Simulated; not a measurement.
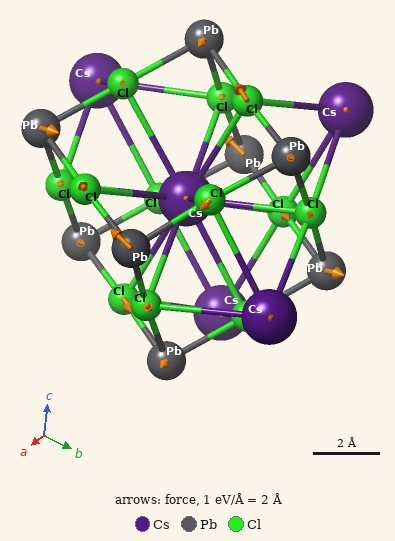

Starting geometry of solid CsPbCl$_{3}$ (set up in P1) with the computed forces as orange arrows. A ball-and-stick model of the atoms within 5.8 Å of the atom that moves most (axes of the cell of the calculation), seen slightly off an axis.

Theory: DFT PBE, scalar-relativistic, plane waves, PAW.

The input:
```yaml
crystal:
  lattice:
    - [-5.7392186275, 5.7392186275, 5.7392186275]
    - [5.7392186275, -5.7392186275, 5.7392186275]
    - [5.7392186275, 5.7392186275, -5.7392186275]
  atoms:
    - { symbol: Cs, position: [0.0049992449, 0.4967468253, 0.5021912753] }
    - { symbol: Cs, position: [0.4922945814, -0.0054020284, 0.4961803556] }
    - { symbol: Cs, position: [0.4957552712, 0.5018322907, 0.0030714541] }
    - { symbol: Cs, position: [-0.0053935645, -0.0080595959, -0.002339669] }
    - { symbol: Pb, position: [0.4938391604, 0.4993149176, 0.4971585825] }
    - { symbol: Pb, position: [-5.88212e-05, 0.0035736231, 0.5035916626] }
    - { symbol: Pb, position: [-0.0016429968, 0.5090522644, -0.0020169301] }
    - { symbol: Pb, position: [0.4909187793, -0.0073774195, -0.0054589428] }
    - { symbol: Cl, position: [0.4979245823, 0.7496706694, 0.7479457279] }
    - { symbol: Cl, position: [-0.0038507664, 0.2457817832, 0.7441165051] }
    - { symbol: Cl, position: [0.003342725, 0.7526453858, 0.2582735394] }
    - { symbol: Cl, position: [0.4983026732, 0.2491495241, 0.2493865715] }
    - { symbol: Cl, position: [0.2505602412, 0.4992780984, 0.2438002803] }
    - { symbol: Cl, position: [0.7472270134, 0.0043420927, 0.2543658961] }
    - { symbol: Cl, position: [0.7520273193, 0.4978401294, 0.744682081] }
    - { symbol: Cl, position: [0.2461938775, -0.0014341387, 0.7493245809] }
    - { symbol: Cl, position: [0.2503629574, 0.2522163204, 0.5082496638] }
    - { symbol: Cl, position: [0.7541194245, 0.7538562138, 0.4941155732] }
    - { symbol: Cl, position: [0.7542947462, 0.2510376263, -0.0031809051] }
    - { symbol: Cl, position: [0.2485384431, 0.7448807348, -0.0022365953] }
basis:
  ecutwfc: 420
  xc_grid: 2
kpoints:
  mp_grid: { grid: [2, 2, 2], shift: [0.5, 0.5, 0.5] }
hamiltonian:
  xc: pbe
scf:
  occupations: { method: gaussian, width: 0.02 }
output:
  forces: true
  stress: false
  eigenvalues: true
relax:
  adjacent_minimum: "off"
  f_tol: 0.03
  max_steps: 25
```

Launched with:
```bash
dft run input.yaml --threads 8 --pin off --max-ram 14336MiB --backend cpu --events-out ev --progress --plain --runs-dir out
```

Q: Is this structure relaxed? If not, where do the atoms go?

A: It isn't relaxed: the largest force vector, on Pb7, is 0.47 eV/Å. The final displacements have little in common with the starting forces (cosine between the two patterns 0.11). Over 10 accepted moves (11 points after the start) the energy falls by 15.0 meV per atom. Largest force component: 0.42 eV/Å at the start, 0.018 eV/Å at the end. 1 step only repeated the SCF at the same geometry. The largest move is that of Cs3, 0.67 Å along [−1 −1 0]. Largest moves by element: Cs 0.67 Å, Cl 0.63 Å, Pb 0.08 Å. The cell doesn't change. Some distances before and after: Cs3–Cl9 4.083 → 5.097 Å, Cs3–Cl11 4.120 → 5.101 Å, Cs3–Cl14 4.079 → 4.986 Å, Cs3–Cl15 4.177 → 5.039 Å. Bond angles that change, for instance: Cs3–Cl19–Pb7 88.9° → 111.3°, Cs3–Cl20–Pb8 91.0° → 112.8°, Pb5–Cl9–Pb8 178.1° → 157.0°. The space group stays P1 (No. 1).

Cost: the PBE relaxation behind this (20 atoms in its input) needed 82 s of wall time on 8 threads of Arm Neoverse V1, with a peak memory of 1.9 GiB. The host was shared, and the program was a development build.
